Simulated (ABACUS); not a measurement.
## Electronic-structure run, with input and output: MgO (part 1 of 2)

- system: MgO (Fm-3m, 2 atoms in the cell)
- method: Kohn-Sham DFT of a periodic cell, revPBE, GBRV ultrasoft 1.5 PBE, no spin polarisation (ABACUS 3.10.1)

The structure derives from a Materials Project entry.

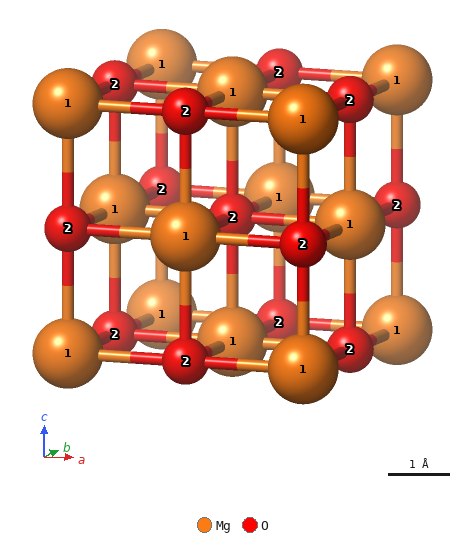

Figure 1. The input geometry (ball-and-stick view of the cell 4 times as large as that of the calculation, set on its symmetry axes, seen slightly off an axis; atoms are numbered from 1 in the order of the input). Near neighbours in the crystal (not all of them lie inside the picture): Mg has 6 O at 2.10 Å; O has 6 Mg at 2.10 Å.

Summary:

```json
{"quantity": "outcome", "value": "converged"}
{"quantity": "space group (tolerance 0.01 Å)", "value": "Fm-3m (225)"}
{"quantity": "electrons treated", "value": "16"}
{"quantity": "free energy", "value": "−2149.0849 eV"}
{"quantity": "Fermi energy of the self-consistent step", "value": "10.625 eV"}
{"quantity": "gap on the k-point mesh", "value": "5.02 eV"}
{"quantity": "pressure", "value": "10.69 GPa"}
{"quantity": "largest force (length of the vector)", "value": "under 0.001 eV/Å"}
{"quantity": "hardware", "value": "4 threads of Intel Xeon (Sapphire Rapids), 16 GiB of memory available, shared host"}
```

The cell is under a pressure of 10.7 GPa at this level, so it is not at its volume of zero pressure.

Input:
```python
"""ABACUS run from a structure file: ASE reads it, the script writes STRU, KPT and INPUT."""
import re
import subprocess
import spglib
from ase import Atoms
from ase.io import read
from ase.units import Bohr

atoms = read("MgO.cif")
cell, frac, numbers = spglib.standardize_cell((atoms.cell[:], atoms.get_scaled_positions(), atoms.numbers), to_primitive=True, symprec=1e-4)
atoms = Atoms(numbers=numbers, cell=cell, scaled_positions=frac, pbc=True)  # the primitive cell
atoms = atoms[(-atoms.numbers).argsort(kind="stable")]  # ABACUS lists atoms element by element
pseudo = {'Mg': 'mg_pbe_v1.4.uspp.F.UPF', 'O': 'o_pbe_v1.2.uspp.F.UPF'}
orbital = {}
magmoms = None
kmesh = [9, 9, 9]
params = {
    'suffix': 'MgO',
    'calculation': 'scf',
    'basis_type': 'pw',
    'pseudo_dir': './',
    'symmetry': 1,
    'dft_functional': 'revpbe',
    'ecutwfc': 40,
    'pseudo_rcut': 10,
    'nspin': 1,
    'nbands': 18,
    'ks_solver': 'dav',
    'smearing_method': 'fd',
    'smearing_sigma': 0.00367493,
    'scf_thr': 1e-08,
    'scf_nmax': 100,
    'mixing_type': 'broyden',
    'mixing_beta': 0.7,
    'cal_force': 1,
    'cal_stress': 1,
    'ecutrho': 320,
    'out_chg': 1,
    'kpar': 4,
}

symbols = atoms.get_chemical_symbols()
elements = list(dict.fromkeys(symbols))
lines = ["ATOMIC_SPECIES"] + [f"{e} {atoms.get_masses()[symbols.index(e)]:.4f} {pseudo[e]}" for e in elements]
if orbital:
    lines += ["", "NUMERICAL_ORBITAL"] + [orbital[e] for e in elements]
lines += ["", "LATTICE_CONSTANT", f"{1 / Bohr:.10f}", "", "LATTICE_VECTORS"]
lines += [" ".join(f"{x:.10f}" for x in v) for v in atoms.cell]
lines += ["", "ATOMIC_POSITIONS", "Direct"]
for e in elements:
    lines += ["", e, "0.0", str(symbols.count(e))]
    for i, p in enumerate(atoms.get_scaled_positions(wrap=False)):
        if symbols[i] == e:
            mag = "" if magmoms is None else " mag " + " ".join(str(x) for x in (magmoms[i] if isinstance(magmoms[i], list) else [magmoms[i]]))
            lines.append(" ".join(f"{x:.10f}" for x in p) + " 1 1 1" + mag)
open("STRU", "w").write("\n".join(lines) + "\n")
open("KPT", "w").write("K_POINTS\n0\nGamma\n%d %d %d 0 0 0\n" % tuple(kmesh))
open("INPUT", "w").write("INPUT_PARAMETERS\n" + "".join(f"{k:<20s}{v}\n" for k, v in params.items()))

done = subprocess.run(['mpirun', '-np', '4', 'abacus'])
if done.returncode:
    raise SystemExit(done.returncode)
log = open("OUT.MgO/running_scf.log").read()
print("final energy (eV):", re.findall(r"FINAL_ETOT_IS (\S+)", log))
```

File MgO.cif:
```
data_MgO
_cell_length_a 4.19400279
_cell_length_b 4.19400279
_cell_length_c 4.19400279
_cell_angle_alpha 90.00000000
_cell_angle_beta 90.00000000
_cell_angle_gamma 90.00000000
_space_group_name_H-M_alt 'Fm-3m'
_space_group_name_Hall '-F 4 2 3'
_space_group_IT_number 225
loop_
_space_group_symop_operation_xyz
'x,y,z'
'-x,-y,-z'
'-y,x,z'
'y,-x,-z'
'-x,-y,z'
'x,y,-z'
'y,-x,z'
'-y,x,-z'
'x,-y,-z'
'-x,y,z'
'-y,-x,-z'
'y,x,z'
'-x,y,-z'
'x,-y,z'
'y,x,-z'
'-y,-x,z'
'z,x,y'
'-z,-x,-y'
'z,-y,x'
'-z,y,-x'
'z,-x,-y'
'-z,x,y'
'z,y,-x'
'-z,-y,x'
'-z,x,-y'
'z,-x,y'
'-z,-y,-x'
'z,y,x'
'-z,-x,y'
'z,x,-y'
'-z,y,x'
'z,-y,-x'
'y,z,x'
'-y,-z,-x'
'x,z,-y'
'-x,-z,y'
'-y,z,-x'
'y,-z,x'
'-x,z,y'
'x,-z,-y'
'-y,-z,x'
'y,z,-x'
'-x,-z,-y'
'x,z,y'
'y,-z,-x'
'-y,z,x'
'x,-z,y'
'-x,z,-y'
'x,y+1/2,z+1/2'
'-x,-y+1/2,-z+1/2'
'-y,x+1/2,z+1/2'
'y,-x+1/2,-z+1/2'
'-x,-y+1/2,z+1/2'
'x,y+1/2,-z+1/2'
'y,-x+1/2,z+1/2'
'-y,x+1/2,-z+1/2'
'x,-y+1/2,-z+1/2'
'-x,y+1/2,z+1/2'
'-y,-x+1/2,-z+1/2'
'y,x+1/2,z+1/2'
'-x,y+1/2,-z+1/2'
'x,-y+1/2,z+1/2'
'y,x+1/2,-z+1/2'
'-y,-x+1/2,z+1/2'
'z,x+1/2,y+1/2'
'-z,-x+1/2,-y+1/2'
'z,-y+1/2,x+1/2'
'-z,y+1/2,-x+1/2'
'z,-x+1/2,-y+1/2'
'-z,x+1/2,y+1/2'
'z,y+1/2,-x+1/2'
'-z,-y+1/2,x+1/2'
'-z,x+1/2,-y+1/2'
'z,-x+1/2,y+1/2'
'-z,-y+1/2,-x+1/2'
'z,y+1/2,x+1/2'
'-z,-x+1/2,y+1/2'
'z,x+1/2,-y+1/2'
'-z,y+1/2,x+1/2'
'z,-y+1/2,-x+1/2'
'y,z+1/2,x+1/2'
'-y,-z+1/2,-x+1/2'
'x,z+1/2,-y+1/2'
'-x,-z+1/2,y+1/2'
'-y,z+1/2,-x+1/2'
'y,-z+1/2,x+1/2'
'-x,z+1/2,y+1/2'
'x,-z+1/2,-y+1/2'
'-y,-z+1/2,x+1/2'
'y,z+1/2,-x+1/2'
'-x,-z+1/2,-y+1/2'
'x,z+1/2,y+1/2'
'y,-z+1/2,-x+1/2'
'-y,z+1/2,x+1/2'
'x,-z+1/2,y+1/2'
'-x,z+1/2,-y+1/2'
'x+1/2,y,z+1/2'
'-x+1/2,-y,-z+1/2'
'-y+1/2,x,z+1/2'
'y+1/2,-x,-z+1/2'
'-x+1/2,-y,z+1/2'
'x+1/2,y,-z+1/2'
'y+1/2,-x,z+1/2'
'-y+1/2,x,-z+1/2'
'x+1/2,-y,-z+1/2'
'-x+1/2,y,z+1/2'
'-y+1/2,-x,-z+1/2'
'y+1/2,x,z+1/2'
'-x+1/2,y,-z+1/2'
'x+1/2,-y,z+1/2'
'y+1/2,x,-z+1/2'
'-y+1/2,-x,z+1/2'
'z+1/2,x,y+1/2'
'-z+1/2,-x,-y+1/2'
'z+1/2,-y,x+1/2'
'-z+1/2,y,-x+1/2'
'z+1/2,-x,-y+1/2'
'-z+1/2,x,y+1/2'
'z+1/2,y,-x+1/2'
'-z+1/2,-y,x+1/2'
'-z+1/2,x,-y+1/2'
'z+1/2,-x,y+1/2'
'-z+1/2,-y,-x+1/2'
'z+1/2,y,x+1/2'
'-z+1/2,-x,y+1/2'
'z+1/2,x,-y+1/2'
'-z+1/2,y,x+1/2'
'z+1/2,-y,-x+1/2'
'y+1/2,z,x+1/2'
'-y+1/2,-z,-x+1/2'
'x+1/2,z,-y+1/2'
'-x+1/2,-z,y+1/2'
'-y+1/2,z,-x+1/2'
'y+1/2,-z,x+1/2'
'-x+1/2,z,y+1/2'
'x+1/2,-z,-y+1/2'
'-y+1/2,-z,x+1/2'
'y+1/2,z,-x+1/2'
'-x+1/2,-z,-y+1/2'
'x+1/2,z,y+1/2'
'y+1/2,-z,-x+1/2'
'-y+1/2,z,x+1/2'
'x+1/2,-z,y+1/2'
'-x+1/2,z,-y+1/2'
'x+1/2,y+1/2,z'
'-x+1/2,-y+1/2,-z'
'-y+1/2,x+1/2,z'
'y+1/2,-x+1/2,-z'
'-x+1/2,-y+1/2,z'
'x+1/2,y+1/2,-z'
'y+1/2,-x+1/2,z'
'-y+1/2,x+1/2,-z'
'x+1/2,-y+1/2,-z'
'-x+1/2,y+1/2,z'
'-y+1/2,-x+1/2,-z'
'y+1/2,x+1/2,z'
'-x+1/2,y+1/2,-z'
'x+1/2,-y+1/2,z'
'y+1/2,x+1/2,-z'
'-y+1/2,-x+1/2,z'
'z+1/2,x+1/2,y'
'-z+1/2,-x+1/2,-y'
'z+1/2,-y+1/2,x'
'-z+1/2,y+1/2,-x'
'z+1/2,-x+1/2,-y'
'-z+1/2,x+1/2,y'
'z+1/2,y+1/2,-x'
'-z+1/2,-y+1/2,x'
'-z+1/2,x+1/2,-y'
'z+1/2,-x+1/2,y'
'-z+1/2,-y+1/2,-x'
'z+1/2,y+1/2,x'
'-z+1/2,-x+1/2,y'
'z+1/2,x+1/2,-y'
'-z+1/2,y+1/2,x'
'z+1/2,-y+1/2,-x'
'y+1/2,z+1/2,x'
'-y+1/2,-z+1/2,-x'
'x+1/2,z+1/2,-y'
'-x+1/2,-z+1/2,y'
'-y+1/2,z+1/2,-x'
'y+1/2,-z+1/2,x'
'-x+1/2,z+1/2,y'
'x+1/2,-z+1/2,-y'
'-y+1/2,-z+1/2,x'
'y+1/2,z+1/2,-x'
'-x+1/2,-z+1/2,-y'
'x+1/2,z+1/2,y'
'y+1/2,-z+1/2,-x'
'-y+1/2,z+1/2,x'
'x+1/2,-z+1/2,y'
'-x+1/2,z+1/2,-y'
loop_
_atom_site_label
_atom_site_type_symbol
_atom_site_symmetry_multiplicity
_atom_site_Wyckoff_symbol
_atom_site_fract_x
_atom_site_fract_y
_atom_site_fract_z
_atom_site_occupancy
Mg1 Mg 4 a 0.0000000000 0.0000000000 0.0000000000 1
O1 O 4 b 0.5000000000 0.0000000000 0.0000000000 1
```

File INPUT:
```
INPUT_PARAMETERS
suffix              MgO
calculation         scf
basis_type          pw
pseudo_dir          ./
symmetry            1
dft_functional      revpbe
ecutwfc             40
pseudo_rcut         10
nspin               1
nbands              18
ks_solver           dav
smearing_method     fd
smearing_sigma      0.00367493
scf_thr             1e-08
scf_nmax            100
mixing_type         broyden
mixing_beta         0.7
cal_force           1
cal_stress          1
ecutrho             320
out_chg             1
kpar                4
```

File STRU:
```
ATOMIC_SPECIES
Mg 24.3050 mg_pbe_v1.4.uspp.F.UPF
O 15.9990 o_pbe_v1.2.uspp.F.UPF

LATTICE_CONSTANT
1.8897261258

LATTICE_VECTORS
0.0000000000 2.0970013950 2.0970013950
2.0970013950 0.0000000000 2.0970013950
2.0970013950 2.0970013950 0.0000000000

ATOMIC_POSITIONS
Direct

Mg
0.0
1
0.0000000000 0.0000000000 -0.0000000000 1 1 1

O
0.0
1
0.5000000000 0.5000000000 0.5000000000 1 1 1
```

File KPT:
```
K_POINTS
0
Gamma
9 9 9 0 0 0
```

Command:
```bash
OMP_NUM_THREADS=1 python run_abacus.py > log
```

Output:
```
ABACUS v3.10.1

               Atomic-orbital Based Ab-initio Computation at UStc

 ------------------------------------------------------------------------------------

 READING GENERAL INFORMATION
                           global_out_dir = OUT.MgO/
                           global_in_card = INPUT
                               pseudo_dir = ./
                              orbital_dir =
                                    DSIZE = 4
                                    GSIZE = 1

 READING UNITCELL INFORMATION
                                    ntype = 2
                  lattice constant (Bohr) = 1.88973
              lattice constant (Angstrom) = 1

 READING ATOM TYPE 1
                               atom label = Mg
                      L=0, number of zeta = 1
                      L=1, number of zeta = 1
                      L=2, number of zeta = 1
             number of atom for this type = 1

 READING ATOM TYPE 2
                               atom label = O
                      L=0, number of zeta = 1
                      L=1, number of zeta = 1
                      L=2, number of zeta = 1
             number of atom for this type = 1

                        TOTAL ATOM NUMBER = 2
DIRECT COORDINATES
    atom                   x                   y                   z     mag                  vx                  vy                  vz
taud_Mg1            0.0000000000        0.0000000000        0.0000000000  0.0000        0.0000000000        0.0000000000        0.0000000000
taud_O1            0.5000000000        0.5000000000        0.5000000000  0.0000        0.0000000000        0.0000000000        0.0000000000

                          Volume (Bohr^3) = 124.458
                             Volume (A^3) = 18.4427

 Lattice vectors: (Cartesian coordinate: in unit of a_0)
                   +0              +2.097              +2.097
               +2.097                  +0              +2.097
               +2.097              +2.097                  +0
 Reciprocal vectors: (Cartesian coordinate: in unit of 2 pi/a_0)
            -0.238436           +0.238436           +0.238436
            +0.238436           -0.238436           +0.238436
            +0.238436           +0.238436           -0.238436
 The esolver type has been set to : ksdft_pw

                PAO radial cut off (Bohr) = 10

 Read in pseudopotential file is mg_pbe_v1.4.uspp.F.UPF
                     pseudopotential type = US
          exchange-correlation functional = PBE
                 nonlocal core correction = 0
                        valence electrons = 10
                                     lmax = 2
                           number of zeta = 3
                     number of projectors = 7
                           L of projector = 0
                           L of projector = 0
                           L of projector = 0
                           L of projector = 1
                           L of projector = 1
                           L of projector = 2
                           L of projector = 2
 XC functional updated to : revpbe
          exchange-correlation functional = REVPBE
                PAO radial cut off (Bohr) = 10

 Read in pseudopotential file is o_pbe_v1.2.uspp.F.UPF
                     pseudopotential type = US
          exchange-correlation functional = PBE
                 nonlocal core correction = 1
                        valence electrons = 6
                                     lmax = 2
                           number of zeta = 2
                     number of projectors = 5
                           L of projector = 0
                           L of projector = 0
                           L of projector = 1
                           L of projector = 1
                           L of projector = 2
 XC functional updated to : revpbe
          exchange-correlation functional = REVPBE
     initial pseudo atomic orbital number = 9

 SETUP THE ELECTRONS NUMBER
            electron number of element Mg = 10
      total electron number of element Mg = 10
             electron number of element O = 6
       total electron number of element O = 6
            AUTOSET number of electrons:  = 16
                           occupied bands = 8
                                   NBANDS = 18
                                   NLOCAL = 18

%%%%%%%%%%%%%%%%%%%%%%%%%%%%%%%%%%%%%%%%%%%%%%%%%%%%%%%%%%%%%%%%%%%%%%%%%%%%%%%%%%%%%%%%%%%%%%%%%%%%%%%%%%
 Warning: the number of valence electrons in pseudopotential > 2 for Mg: [Ne] 3s2
 Pseudopotentials with additional electrons can yield (more) accurate outcomes, but may be less efficient.
 If you're confident that your chosen pseudopotential is appropriate, you can safely ignore this warning.
%%%%%%%%%%%%%%%%%%%%%%%%%%%%%%%%%%%%%%%%%%%%%%%%%%%%%%%%%%%%%%%%%%%%%%%%%%%%%%%%%%%%%%%%%%%%%%%%%%%%%%%%%%

 SETUP THE PLANE WAVE BASIS
 energy cutoff for charge/potential (unit:Ry) = 160
            fft grid for charge/potential = [ 24, 24, 24 ]
                        fft grid division = [ 1, 1, 1 ]
        big fft grid for charge/potential = [ 32, 32, 32 ]
                                     nbxx = 32768
                                     nrxx = 13824

 SETUP PLANE WAVES FOR CHARGE/POTENTIAL
                    number of plane waves = 4279
                         number of sticks = 349

 PARALLEL PW FOR CHARGE/POTENTIAL
     PROC   COLUMNS(POT)             PW
        1            349           4279
 --------------- sum -------------------
        1            349           4279
                            number of |g| = 86
                                  max |g| = 14.2697
                                  min |g| = 0

 energy cutoff for dense charge/potential (unit:Ry) = 320
      fft grid for dense charge/potential = [ 32, 32, 32 ]
                                     nrxx = 32768

 SETUP PLANE WAVES FOR dense CHARGE/POTENTIAL
                    number of plane waves = 12039
                         number of sticks = 685

 PARALLEL PW FOR dense CHARGE/POTENTIAL
     PROC   COLUMNS(POT)             PW
        1            685          12039
 --------------- sum -------------------
        1            685          12039
                            number of |g| = 171
                                  max |g| = 28.8238
                                  min |g| = 0

----------- Double Check Mixing Parameters Begin ------------
mixing_type: broyden
mixing_beta: 0.7
mixing_gg0: 1
mixing_gg0_min: 0.1
mixing_ndim: 8
```
